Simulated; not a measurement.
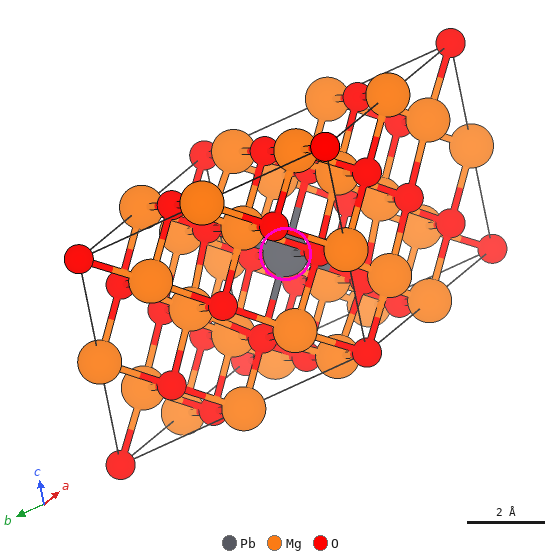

Ball-and-stick representation of a periodic structure, projected from a general direction. The parallelepiped is the supercell. The host is MgO, in a cell of 32 sites, and the cell is neutral. A ring marks the defect's site.

Identify the point defect.

Lead on a magnesium site (a substitutional impurity). It is bonded to six O in an octahedral arrangement at about 2.3 Å.

The atoms were relaxed in the host's cell with the program, DFT PBEsol, scalar-relativistic, plane waves, PAW.

Timing: the PBEsol relaxation behind this (32 atoms in its input) took 8 s on 8 threads of Arm Neoverse V1, with a peak memory of 0.69 GiB. The machine was shared, and the program was a development build.
